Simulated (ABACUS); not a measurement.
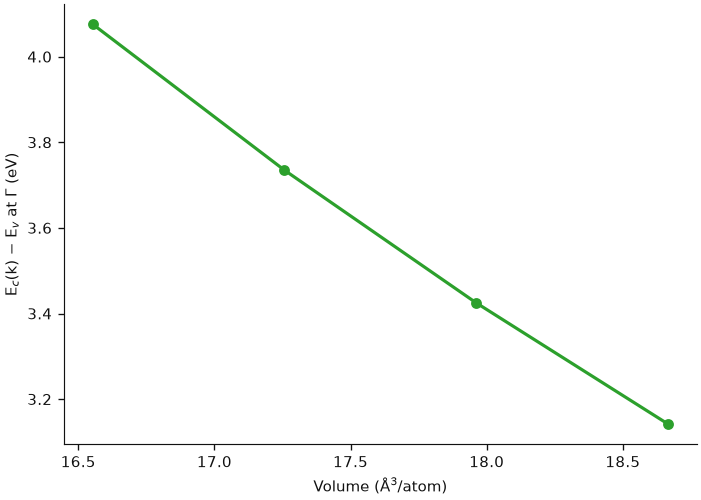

Lowest conduction level at Γ, counted from the valence-band top at Γ.

System: rocksalt MgS, space group Fm-3m, 2 atoms in the primitive cell. The cell is scaled uniformly. Level of theory: PBEsol, PseudoDojo NC SR 0.5 PBE stringent, no spin polarisation, no spin-orbit coupling, 7×7×7 k mesh, 1143 eV cutoff; code ABACUS 3.10.1.

Question: How does this level move from 16.55 Å³/atom to 18.67 Å³/atom?

Answer: Γ falls by 0.94 eV.

Question: What is the deformation potential dE/d ln V?

Answer: A straight line against ln V has a slope of −7.8 eV at Γ.

The values:
| volume | Γ (eV) |
| --- | --- |
| 16.55 Å³/atom | 4.08 |
| 17.26 Å³/atom | 3.73 |
| 17.96 Å³/atom | 3.42 |
| 18.67 Å³/atom | 3.14 |

The smallest gap over all k points computed is 3.02, 2.94, 2.86 and 2.77 eV in turn; it lies up to 1.05 eV under the lowest value plotted. The potentials were made for another functional. LDA, GGA and most meta-GGA functionals understate gaps. A mesh with an odd division misses points of the zone boundary, where a smaller gap can lie.

Time and hardware: 4 timed runs behind this (PBEsol equation of state; inputs of 2 atoms) needed 2.6 to 3.4 s of wall time each, on 4 MPI ranks of Intel Xeon 6975P-C (Granite Rapids). The hosts were shared with other jobs.
